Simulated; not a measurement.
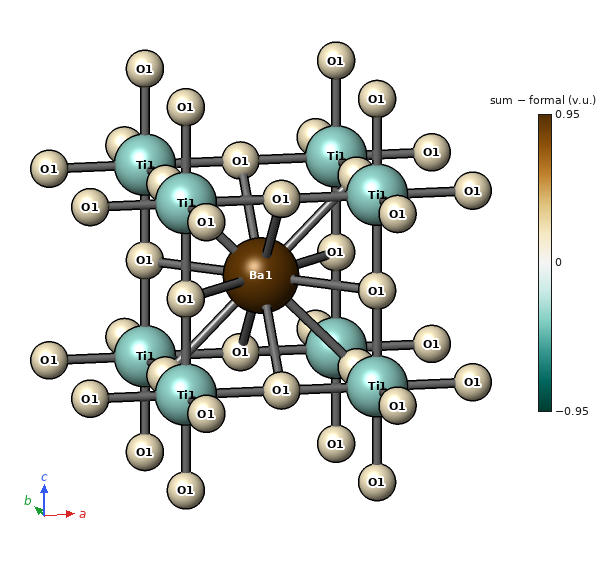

Atoms of BaTiO₃ in space group Pm-3m coloured by their computed bond-valence sum less the size of their formal valence (view slightly off an axis).

Bond valence s = exp((R0 − d)/b), R0 fitted to published crystal structures with b = 0.37 Å, summed over all anions within 5 Å; R0 in Å: Ba2+–O 2.279; Ti4+–O 1.801.

Source of the atomic positions: coordinates from a relaxation with the program, DFT PBEsol, scalar-relativistic, plane waves, PAW.

```
CELL_PARAMETERS angstrom
3.96987 0.00000 0.00000
0.00000 3.96987 0.00000
0.00000 0.00000 3.96987
ATOMIC_POSITIONS crystal
Ba 0.50000 0.50000 0.50000
Ti 0.00000 0.00000 0.00000
O 0.50000 0.00000 0.00000
O 0.00000 0.50000 0.00000
O 0.00000 0.00000 0.50000
```

Site labels: Ba1 at 0.500, 0.500, 0.500; Ti1 at 0.000, 0.000, 0.000; O1 at 0.500, 0.000, 0.000.

Question: Which site departs most from its formal valence?

Answer: Ba1, whose sum is 2.90 against 2: by this sum it is overbonded.

Question: Give the sums of all sites.

Answer:
```json
{"site": "Ba1", "x, y, z": "0.500, 0.500, 0.500", "formal valence": "+2", "bond-valence sum": "2.90", "difference": "0.90"}
{"site": "Ti1", "x, y, z": "0.000, 0.000, 0.000", "formal valence": "+4", "bond-valence sum": "3.67", "difference": "-0.33"}
{"site": "O1", "x, y, z": "0.500, 0.000, 0.000", "formal valence": "−2", "bond-valence sum": "2.19", "difference": "0.19"}
```

Question: Is the structure strained by this measure?

Answer: The global instability index (root mean square of the differences over all atoms) is 0.45 v.u.: above 0.2, which by the usual rule of thumb marks a strained structure, or a parameter that doesn't suit the bond.

A run of the PBEsol cell relaxation behind this (5 atoms in its input) took 28 s of wall time on one thread of Intel Xeon Platinum 8488C (Sapphire Rapids), with a peak memory of 0.44 GiB. The command was `dft run input.yaml --threads 1 --pin off --max-ram 2560MiB --backend cpu --events-out ev --progress --plain --runs-dir out`. The host was shared, so the time is rough. The program was a development build.
